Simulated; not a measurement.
# Calculations on Be$_{14}$BC$_{8}$

### Relaxation

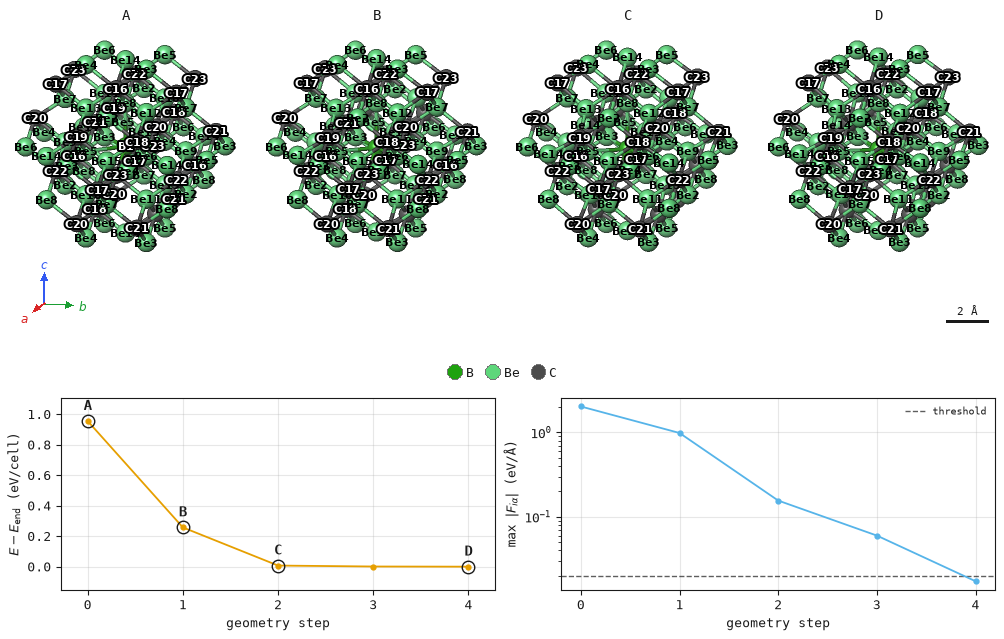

Frames of a relaxation of a defect cell of composition Be$_{14}$BC$_{8}$, marked on the history of the run. Style: ball-and-stick. Shown: the atoms within 5.0 Å of the atom that moves most (axes of the conventional cell (2 times the calculation's cell) (origin shifted)), slightly off an axis. Lengths and directions refer to the drawn axes.

Case: B after trading places with the vacancy, charge +0, atoms relaxed.

Level of theory: DFT PBE, scalar-relativistic, plane waves, PAW.

Input
```yaml
crystal:
  lattice:
    - [0.0, 4.3283951478, -4.3283951478]
    - [4.3283951478, 4.3283951478, 0.0]
    - [4.3283951478, 0.0, -4.3283951478]
  atoms:
    - { symbol: B, position: [0.375, -0.125, 0.375] }
    - { symbol: Be, position: [0.125, 0.625, 0.125] }
    - { symbol: Be, position: [0.625, 0.125, 0.125] }
    - { symbol: Be, position: [0.625, 0.625, 0.125] }
    - { symbol: Be, position: [0.125, 0.125, 0.625] }
    - { symbol: Be, position: [0.125, 0.625, 0.625] }
    - { symbol: Be, position: [0.625, 0.125, 0.625] }
    - { symbol: Be, position: [0.625, 0.625, 0.625] }
    - { symbol: Be, position: [0.375, 0.375, 0.375] }
    - { symbol: Be, position: [0.875, 0.375, 0.375] }
    - { symbol: Be, position: [0.875, 0.875, 0.375] }
    - { symbol: Be, position: [0.375, 0.375, 0.875] }
    - { symbol: Be, position: [0.375, 0.875, 0.875] }
    - { symbol: Be, position: [0.875, 0.375, 0.875] }
    - { symbol: Be, position: [0.875, 0.875, 0.875] }
    - { symbol: C, position: [0.5, 0.5, 0.0] }
    - { symbol: C, position: [0.5, 0.0, 0.0] }
    - { symbol: C, position: [1.0, 0.5, 0.0] }
    - { symbol: C, position: [1.0, 0.0, 0.0] }
    - { symbol: C, position: [0.5, 0.5, 0.5] }
    - { symbol: C, position: [0.5, 0.0, 0.5] }
    - { symbol: C, position: [1.0, 0.5, 0.5] }
    - { symbol: C, position: [1.0, 0.0, 0.5] }
basis:
  ecutwfc: 420
  xc_grid: 2
kpoints:
  mp_grid: { grid: [3, 3, 3], shift: [0.0, 0.0, 0.0] }
hamiltonian:
  xc: pbe
scf:
  occupations: { method: gaussian, width: 0.02 }
output:
  forces: true
  stress: false
  eigenvalues: true
  write_density: true
  write_potential: true
  elf: true
  volumetric_format: npy
relax:
  adjacent_minimum: "off"
  f_tol: 0.02
  max_steps: 60
```

Launched with:
```bash
dft run input.yaml --threads 4 --pin off --max-ram 8192MiB --backend cpu --events-out ev --progress --plain --runs-dir out
```

What happens along the run?

The largest move is that of B1, 0.16 Å along −c. Largest moves by element: B 0.16 Å, Be 0.13 Å, C 0.08 Å. The lattice vectors keep their values. Some distances before and after: B1–Be8 2.164 → 2.351 Å, B1–C17 1.874 → 1.720 Å, Be10–C20 1.874 → 1.982 Å, Be14–C16 1.874 → 1.951 Å. Among the angles between lasting bonds that change: C17–B1–C23 109.5° → 120.8°, C18–Be14–C19 109.5° → 119.9°, Be3–B1–Be6 180.0° → 170.8°. After 4 geometry steps the energy has fallen by 0.956 eV per cell of the calculation. Largest force component: 2 eV/Å at the start, 0.017 eV/Å at the end. From step 0 to 1: B1 moves most (0.07 Å), energy −0.698 eV per cell of the calculation. From step 1 to 2: B and Be atoms move most (0.07 Å), energy −0.250 eV per cell of the calculation. From step 2 to 4: B1 moves most (0.03 Å), energy −7.3 meV per cell of the calculation.

```
step  E − E(0), meV/atom  largest force component, eV/Å
   0                0.00                         2.0302
   1              -30.35                         0.9850
   2              -41.23                         0.1558
   3              -41.50                         0.0599
   4              -41.54                         0.0172
```

Limits of the set-up: the periodic images lie only 6.1 Å apart, so the values are limited by the cell's size.

### Relaxation

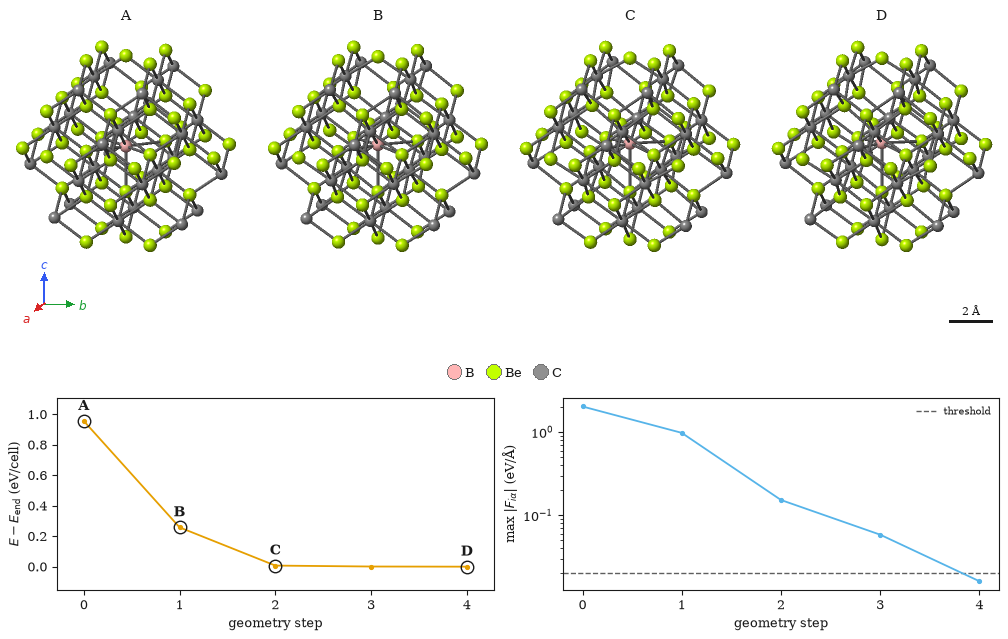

Frames of a relaxation of a defect cell of composition Be14BC8, marked on the history of the run. Style: ball-and-stick. Shown: the atoms within 5.0 Å of the atom that moves most (axes of the conventional cell (2 times the calculation's cell) (origin shifted)), slightly off an axis. Lengths and directions refer to the drawn axes.

Case: B on a Be site beside a Be vacancy, charge +0, atoms relaxed.

The calculation used DFT PBE, scalar-relativistic, plane waves, PAW. Set-up: plane-wave cutoff 420 eV; k-point mesh 3 × 3 × 3; occupations gaussian; smearing width 0.02 eV; collinear spin; atoms relaxed in a fixed cell; force threshold 0.02 eV/Å; at most 60 steps.

Describe the path.

Answer. The B atom moves most: 0.16 Å along +c. Largest moves by element: B 0.16 Å, Be 0.13 Å, C 0.08 Å. The lattice vectors keep their values. Some distances before and after: B–Be 2.164 → 2.350 Å, B–C 1.874 → 1.720 Å, Be–C 1.874 → 1.983 Å, Be–C 1.874 → 1.951 Å. Among the angles between lasting bonds that change: C–B–C 109.5° → 120.7°, C–Be–C 109.5° → 119.9°, Be–B–Be 180.0° → 170.9°. Over 4 geometry steps the energy falls by 0.956 eV per cell of the calculation. The largest force component goes from 2 to 0.016 eV/Å. The run took 32 s on 4 threads of Arm Neoverse V1, with other jobs on the host, peak memory 0.57 GiB. From step 0 to 1: the B atom moves most (0.07 Å), energy −0.698 eV per cell of the calculation. From step 1 to 2: Be atoms move most (0.07 Å), energy −0.251 eV per cell of the calculation. From step 2 to 4: the B atom moves most (0.02 Å), energy −7.1 meV per cell of the calculation.

| step | E − E(0), meV/atom | largest force component, eV/Å |
| --- | --- | --- |
| 0 | 0.00 | 2.0318 |
| 1 | -30.34 | 0.9796 |
| 2 | -41.25 | 0.1529 |
| 3 | -41.51 | 0.0585 |
| 4 | -41.56 | 0.0161 |

Limits of the set-up: the periodic images lie only 6.1 Å apart, so the values are limited by the cell's size.

### Path

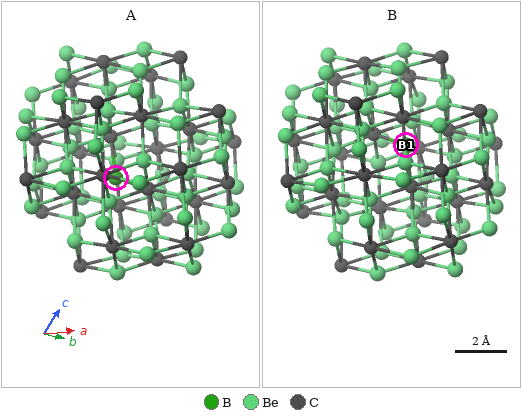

The two relaxed end points of a path for a defect cell of composition Be₁₄BC₈ (23 atoms in the cell). The picture is a ball-and-stick view of the atoms within 5.1 Å of the middle of the path, seen from a free direction. The moving atom is ringed, with any periodic copies. Bonds to atoms that aren't drawn are left out.

These are results of an electronic-structure code, DFT PBE, scalar-relativistic, plane waves, PAW, not measurements.

Set-up: plane-wave cutoff 420 eV; k-point mesh 3 × 3 × 3; Gaussian smearing 0.02 eV; 3 movable images; climbing image.

Start:
```
B Be C
1.0
     0.00000    4.32840   -4.32840
     4.32840    4.32840    0.00000
     4.32840    0.00000   -4.32840
B Be C
1 14 8
Cartesian
  1.0821 1.0821 -1.2438
  3.2463 3.2463 -1.1101
  1.1087 3.1177 -3.2542
  3.3749 5.3839 -3.2542
  3.1177 1.1087 -3.2542
  5.3839 3.3749 -3.2542
  3.2463 3.2463 -5.3970
  5.4105 5.4105 -5.2814
  3.2463 3.2463 -3.2691
  3.2646 5.3901 -5.3986
  5.4309 7.5564 -5.3986
  5.3901 3.2646 -5.3986
  7.5564 5.4309 -5.3986
  5.4105 5.4105 -7.5507
  7.5747 7.5747 -7.5520
  2.1670 4.3256 -2.1590
  4.3533 2.1393 -6.4231
  2.1384 2.1384 -0.0345
  0.0258 0.0258 -0.0345
  4.2900 4.2900 -4.3650
  2.2026 2.2026 -4.3650
  4.3256 2.1670 -2.1590
  2.1393 4.3533 -6.4231
```

End:
```xyz
23
Lattice="0.0000 4.3284 -4.3284 4.3284 4.3284 0.0000 4.3284 0.0000 -4.3284" Properties=species:S:1:pos:R:3 pbc="T T T"
B     5.4105    5.4105   -3.0834
Be    3.2463    3.2463   -1.0594
Be    1.0618    3.2646   -3.2585
Be    3.2280    5.4308   -3.2585
Be    3.2646    1.0618   -3.2585
Be    5.4308    3.2280   -3.2585
Be    3.2463    3.2463   -5.4330
Be    5.4105    5.4105   -5.4346
Be    3.2463    3.2463   -3.2180
Be    3.1181    5.4370   -5.4025
Be    5.3840    7.7029   -5.4025
Be    5.4370    3.1181   -5.4025
Be    7.7029    5.3840   -5.4025
Be    5.4105    5.4105   -7.7034
Be    7.5747    7.5747   -7.5883
C     2.1669    4.3257   -2.1693
C     4.3533    6.4677   -2.2338
C     6.5308    6.5308   -8.6203
C     8.6185    8.6185   -8.6203
C     4.3541    4.3541   -4.2940
C     6.4669    6.4669   -4.2940
C     4.3257    2.1669   -2.1693
C     6.4677    4.3533   -2.2338
```

### Predict the minimum-energy path and its barrier.

The two ends have the same energy, and the highest point, image 2, lies 0.237 eV above the start. The B atom travels furthest, 1.84 Å from end to end, along [1 −1 1], on a straight line. At the highest image its nearest neighbour (C) is 1.49 Å away, against 1.72 Å at the start, and the surrounding atoms stand up to 0.09 Å off the mean of their end positions. The band converged in 6 iterations, with a climbing image at the top.

Energies of the converged images:

```
image  path (Å)  E (eV)
    0      0.00   0.000
    1      0.54   0.204
    2      1.09   0.237
    3      1.51   0.160
    4      1.93   0.000
```

The geometry at the top of the path:

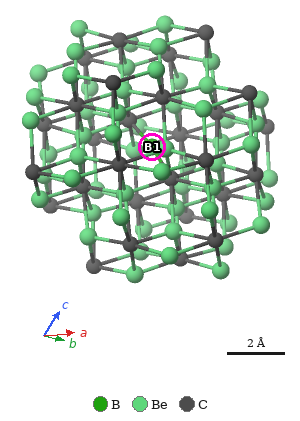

Limits of the set-up: the periodic images lie only 6.1 Å apart, so the values are limited by the cell's size.

The run took 80 s on 4 threads of Arm Neoverse V1, with other jobs on the host, peak memory 0.93 GiB.
